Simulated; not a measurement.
Geometry relaxation, with input and output: AlGaN₂ (charge +6) (part 1 of 2)

The run: geometry relaxation of AlGaN₂ (P-4m2, 4 atoms in the cell, total charge +6). Method and program: DFT, LDA, plane waves, PAW, PAW set soft_1, no spin polarisation.

The structure derives from a Materials Project entry. Some settings of this run were made unusual or wrong on purpose. Figures and captions count atoms from 1; the log counts them from 0 in places.

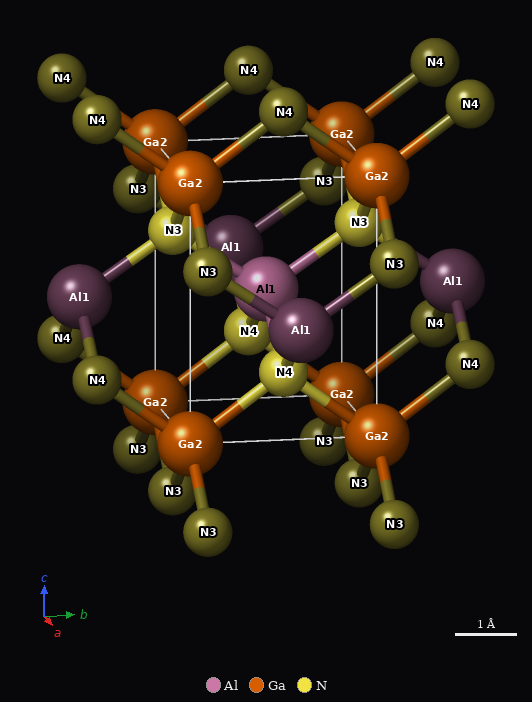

**Figure 1.** The structure as given in the input (ball-and-stick view of the cell of the calculation, seen slightly off an axis; neighbours outside the cell are drawn fainter; atoms are numbered from 1 in the order of the input). Near neighbours in the crystal (not all of them lie inside the picture): Al has 4 N at 1.88 Å; Ga has 4 N at 1.93 Å; N has 2 Al at 1.88 Å and 2 Ga at 1.93 Å.

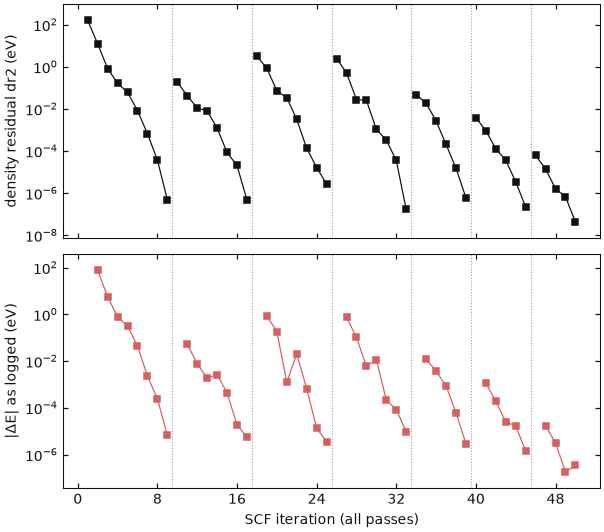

**Figure 2.** Convergence of the self-consistent field: density residual dr2 and size of the energy change against the SCF iteration. The dotted lines part the SCF passes of the relaxation: geometry steps, rejected trials and re-solves on a re-selected basis. The 7 passes take 5 to 9 iterations each, 50 in all.

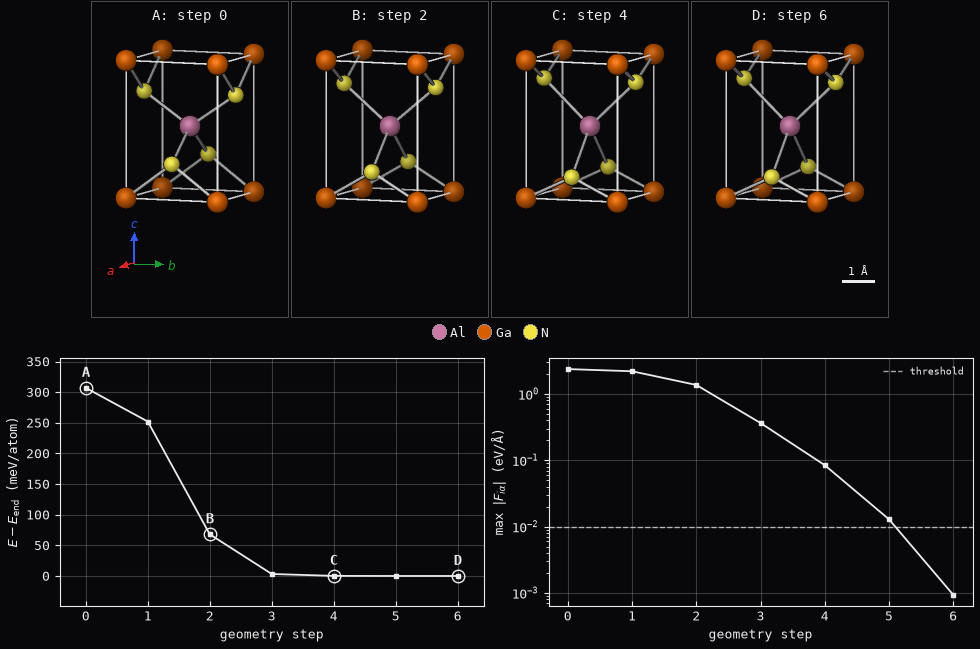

**Figure 3.** Frames of the relaxation (ball-and-stick view of the cell of the calculation, seen slightly off an axis) above the curves, on which the letters mark them (the first geometry is step 0 here and step 1 in the log).

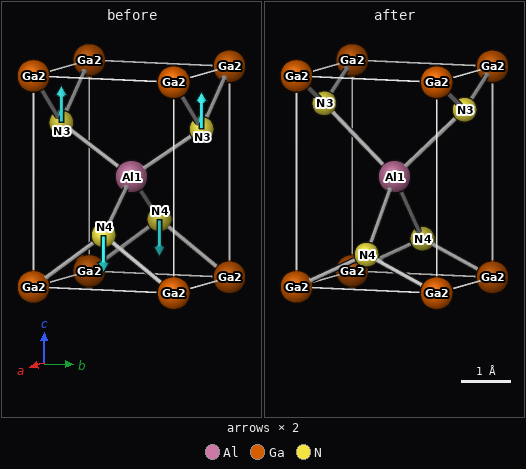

**Figure 4.** Before (left) and after (right) the relaxation, at one scale (ball-and-stick view of the cell of the calculation, seen slightly off an axis). The teal arrows give the displacements, magnified 2 times. The largest moves, 0.40 Å, are those of N3 and N4. Al and Ga stay in place. The cell stays as it was. Among the contacts that change: Al1–N3 1.880 → 2.132 Å, Ga2–N3 1.930 → 1.723 Å. Among the angles that change: N3–Ga2–N3 107.6° → 129.4°, Ga2–N3–Ga2 107.6° → 129.4°, N3–Al1–N3 111.9° → 93.9°. The space group stays P-4m2 (No. 115). The energy falls by 307 meV per atom in 6 geometry steps. Largest force component: 2.4 eV/Å at the start, 0.00094 eV/Å at the end. (Atoms are counted from 1 in the order of the input.)

The input and output of the run follow.

### Input file
```yaml
crystal:
  lattice:
    - [3.1152128962, 0.0, 0.0]
    - [0.0, 3.1152128962, 0.0]
    - [0.0, 0.0, 4.3839389486]
  atoms:
    - { symbol: Al, position: [0.5, 0.5, 0.5] }
    - { symbol: Ga, position: [0.0, 0.0, 0.0] }
    - { symbol: "N", position: [0.5, 0.0, 0.740073839] }
    - { symbol: "N", position: [0.0, 0.5, 0.259926161] }
basis:
  ecutwfc: 520.0
kpoints:
  mp_grid: { grid: [8, 8, 6] }
hamiltonian:
  xc: lda
  pseudopotentials: { kind: paw, paw: { folder: soft_1 } }
scf:
  occupations: { method: gaussian, width: 0.05 }
  max_iter: 80
output:
  forces: true
  eigenvalues: true
  stress: true
relax:
  adjacent_minimum: "off"
  f_tol: 0.01
  max_steps: 30
total_charge: 6
```

Launched with:
```bash
dft run input.yaml --threads 1 --pin off --max-ram 2048MiB --backend cpu --events-out ev --progress --plain --runs-dir out
```

### What the program printed
```
Warning: [file] the record states the generating functional pbe (its physics header spells it `PBE`), which answers neither for hamiltonian.xc's functional nor for the lda family's — results may be inconsistent (PPs are generated against a specific XC)
Warning: [file] the record states the generating functional pbe (its physics header spells it `PBE`), which answers neither for hamiltonian.xc's functional nor for the lda family's — results may be inconsistent (PPs are generated against a specific XC)
Warning: [file] the record states the generating functional pbe (its physics header spells it `PBE`), which answers neither for hamiltonian.xc's functional nor for the lda family's — results may be inconsistent (PPs are generated against a specific XC)
Warning: output.stress: scf.convergence.dr2_threshold = 1e-7 eV (the SCF's general default) is looser than the 4e-10 eV advised for a printed stress (1e-10 eV for each atom of the cell: 4). What an SCF threshold leaves in a stress goes as its square root, and in the free energy as the threshold itself, and one threshold admits the most on a small cell: of the crystals measured, under no hybrid functional and no lock of the moments, on runs that ended without the residual-converged pass, on stresses that held no estimate of that error, the worst erred by over 100 MPa in a component at 1e-7 eV an atom and by under 5 at 1e-10. Every solve of this run answers to scf.convergence.dr2_threshold, and the tensor of one is reported: a single SCF on the reported geometry and on this run's grids (its basis.xc_grid and basis.ecutrho_ratio typed), with scf.convergence.dr2_threshold at 4e-10 eV or tighter, prints it and tightens no other solve. Else set scf.convergence.dr2_threshold to 4e-10 eV or tighter. The threshold is an SCF's pass mark: one that does not reach it within its budget of iterations ends unconverged, or closes short of it on a stop that the run arms, and scf.convergence.dr2_threshold's page says what that costs each kind of run
The last accepted step is kept in [file] (removed where the run ends without a failure and the disk answers)
Engine: dft, x86_64-unknown-linux-gnu
Pseudopotentials: kind: paw
Pseudopotential: Al, paw, valence charge 3, recommended cutoff 420 eV (normal), [file]
Pseudopotential: Ga, paw, valence charge 13, recommended cutoff 420 eV (normal), [file]
Pseudopotential: N, paw, valence charge 5, recommended cutoff 420 eV (normal), [file]
Functional definition: SPW92
  exchange = slater_x
  correlation = pw_c
Crystal: 4 atoms, lattice volume = 42.544 Å³
Basis set: ecut = 520 eV, 1141 PW (Γ)
Bands: 14, of which v1, the nominal top of the filled ones, is band 10 counted from 1 (9 counted from 0)
Symmetry: 8 space group operations
Space group: P-4m2 (ITA 115), of the structure as read, at distance tolerance 3.5e-5 Å
k-points: 60 of 384 (time reversal used)
Non-local potential: Al, projectors of the file, l = 0: 2, l = 1: 2, l = 2: 1
Non-local potential: Ga, projectors of the file, l = 0: 2, l = 1: 2, l = 2: 3, l = 3: 1
Non-local potential: N, projectors of the file, l = 0: 2, l = 1: 2, l = 2: 1
PAW form: soft (Blöchl's): semilocal exchange-correlation on the pseudo side does not see the compensation charge
PAW frozen core: Al, regenerated for the run's functional, and the local potential with it (the file was generated under x = pbe(κ = 0.804, μ = 0.2195149727645171), c = pbe(β = 0.06672455060314922))
PAW frozen core: Ga, regenerated for the run's functional, and the local potential with it (the file was generated under x = pbe(κ = 0.804, μ = 0.2195149727645171), c = pbe(β = 0.06672455060314922))
PAW frozen core: N, regenerated for the run's functional, and the local potential with it (the file was generated under x = pbe(κ = 0.804, μ = 0.2195149727645171), c = pbe(β = 0.06672455060314922))
PAW one-centre angular grid: Al, 110 points (default); XC on 64 Gauss nodes
PAW one-centre angular grid: Ga, 590 points (default); XC on 64 Gauss nodes
PAW one-centre angular grid: N, 110 points (default); XC on 64 Gauss nodes
Initial density: superposition of atomic densities (chi_scale 0.1, normalization cell, long waves kept (reshape's long-wave potential 0.05 eV rms))
Initial wavefunctions: pseudopotential atomic-orbital guess
Functional: x = slater, c = lda
SCF iter   1: F=—  HF=-5087.304191 eV  |F-HF|=—  |Δ(HF+E_count)|=         —  Δρ=6.75e-1  dr2=1.58e2  ethr=3.10e-3  ⟨swp⟩=6.1  Hψ=5668  notcnv=0
preconditioner: auto → none  [insulator: Δε(μ)=0.082 eV  Ē_g=8.658 eV  σ=0.050 eV  W_gap=0.69  n_scr=6 (ndim 8)  ℏωp=18.0 eV  f_vac=0.000  D(μ)=0.76/eV (n_scr^D=2)  ε∞_Penn≈5.3]
SCF iter   2: F=—  HF=-5010.938753 eV  |F-HF|=—  |Δ(HF+E_count)|=    7.64e1  Δρ=2.40e-1  dr2=1.22e1  ethr=3.10e-3  ⟨swp⟩=7.4  Hψ=3811  notcnv=0  defer=1
SCF iter   3: F=—  HF=-5005.328163 eV  |F-HF|=—  |Δ(HF+E_count)|=    5.61e0  Δρ=5.68e-2  dr2=8.20e-1  ethr=3.10e-3  ⟨swp⟩=6.2  Hψ=3377  notcnv=0  defer=13
SCF iter   4: F=—  HF=-5006.109463 eV  |F-HF|=—  |Δ(HF+E_count)|=   7.81e-1  Δρ=3.02e-2  dr2=1.66e-1  ethr=3.10e-3  ⟨swp⟩=5.0  Hψ=2003  notcnv=0  defer=12
SCF iter   5: F=—  HF=-5006.427619 eV  |F-HF|=—  |Δ(HF+E_count)|=   3.18e-1  Δρ=1.43e-2  dr2=6.04e-2  ethr=8.32e-4  ⟨swp⟩=4.9  Hψ=2004  notcnv=0  defer=14
SCF iter   6: F=—  HF=-5006.383232 eV  |F-HF|=—  |Δ(HF+E_count)|=   4.44e-2  Δρ=6.32e-3  dr2=8.37e-3  ethr=3.02e-4  ⟨swp⟩=4.0  Hψ=2032  notcnv=0  defer=12
SCF iter   7: F=—  HF=-5006.380936 eV  |F-HF|=—  |Δ(HF+E_count)|=   2.30e-3  Δρ=1.92e-3  dr2=6.63e-4  ethr=4.18e-5  ⟨swp⟩=2.4  Hψ=1379  notcnv=0  defer=12
SCF iter   8: F=—  HF=-5006.380691 eV  |F-HF|=—  |Δ(HF+E_count)|=   2.45e-4  Δρ=3.92e-4  dr2=3.74e-5  ethr=3.32e-6  ⟨swp⟩=2.1  Hψ=1171  notcnv=0  defer=12
SCF iter   9: F=-5006.380684 eV  HF=-5006.380684 eV  |F-HF|=4.93e-7  |Δ(HF+E_count)|=   6.75e-6  Δρ=5.19e-5  dr2=4.86e-7  ethr=1.25e-8  ⟨swp⟩=6.8  Hψ=6013  notcnv=0
SCF 1 converged in 9 iterations: F = -5006.380684 eV  dr2 = 4.86e-7
  greatest PAW one-centre occupation: 0.993 electrons in one spin orbital (limit 2), on the Ga atom at site 1 (counted from 0), in its partial waves of l = 2
relax step   1: F+E_penalty+E_count = -5006.38068389 eV  Δ(F+E_penalty+E_count) = +0.000e0 eV  max|allowed force component| = 2.370e0 eV/Å  Δτ_max = 0.0000 Å  (9 SCF iters, dr2 threshold 2.50e-6 eV, accepted)
Initial density: handed on by an earlier stage of this run
Initial wavefunctions: those handed on with the density
iter 1 solved again at ethr=9.44e-4 eV; its pass at ethr=3.10e-3 eV (dr2=1.89e-1 eV) is discarded
SCF iter   1: F=—  HF=-5006.666386 eV  |F-HF|=—  |Δ(HF+E_count)|=         —  Δρ=2.14e-2  dr2=1.89e-1  ethr=9.44e-4  ⟨swp⟩=1.0  Hψ=4015  notcnv=0  defer=10
preconditioner: auto → LDOS  [metal: Δε(μ)=0.038 eV  Ē_g=9.987 eV  σ=0.050 eV  W_gap=0.40  n_scr=6 (ndim 8)  ℏωp=25.5 eV  f_vac=0.057  D(μ)=3.96/eV (n_scr^D=48)  β→1.0]
SCF iter   2: F=—  HF=-5006.613082 eV  |F-HF|=—  |Δ(HF+E_count)|=   5.33e-2  Δρ=1.54e-2  dr2=4.21e-2  ethr=9.44e-4  ⟨swp⟩=2.1  Hψ=1268  notcnv=0  defer=10
SCF iter   3: F=—  HF=-5006.605309 eV  |F-HF|=—  |Δ(HF+E_count)|=   7.77e-3  Δρ=5.61e-3  dr2=1.11e-2  ethr=2.10e-4  ⟨swp⟩=2.0  Hψ=1583  notcnv=0  defer=10
SCF iter   4: F=—  HF=-5006.603476 eV  |F-HF|=—  |Δ(HF+E_count)|=   1.83e-3  Δρ=4.48e-3  dr2=7.95e-3  ethr=5.54e-5  ⟨swp⟩=2.0  Hψ=1973  notcnv=0  defer=10
SCF iter   5: F=—  HF=-5006.600815 eV  |F-HF|=—  |Δ(HF+E_count)|=   2.66e-3  Δρ=1.66e-3  dr2=1.22e-3  ethr=3.98e-5  ⟨swp⟩=2.9  Hψ=1475  notcnv=0  defer=10
SCF iter   6: F=—  HF=-5006.600384 eV  |F-HF|=—  |Δ(HF+E_count)|=   4.31e-4  Δρ=5.22e-4  dr2=8.50e-5  ethr=6.11e-6  ⟨swp⟩=2.2  Hψ=1296  notcnv=0  defer=10
SCF iter   7: F=—  HF=-5006.600365 eV  |F-HF|=—  |Δ(HF+E_count)|=   1.90e-5  Δρ=2.51e-4  dr2=2.05e-5  ethr=4.25e-7  ⟨swp⟩=6.5  Hψ=4377  notcnv=0
SCF iter   8: F=-5006.600359 eV  HF=-5006.600359 eV  |F-HF|=4.08e-7  |Δ(HF+E_count)|=   5.52e-6  Δρ=4.58e-5  dr2=4.64e-7  ethr=1.02e-7  ⟨swp⟩=5.9  Hψ=4049  notcnv=0
SCF 2 converged in 8 iterations: F = -5006.600359 eV  dr2 = 4.64e-7
  greatest PAW one-centre occupation: 0.992 electrons in one spin orbital (limit 2), on the Ga atom at site 1 (counted from 0), in its partial waves of l = 2
relax step   2: F+E_penalty+E_count = -5006.60035879 eV  Δ(F+E_penalty+E_count) = -2.197e-1 eV  max|allowed force component| = 2.198e0 eV/Å  Δτ_max = 0.0481 Å  (8 SCF iters, dr2 threshold 1.00e-4 eV, accepted)
```

Timing: the run behind this (4 atoms in its input) took 32 s of wall time on one thread of AMD EPYC 7R43 (Zen 3), with a peak memory of 0.41 GiB. The host was shared with other jobs. The program was a development build.
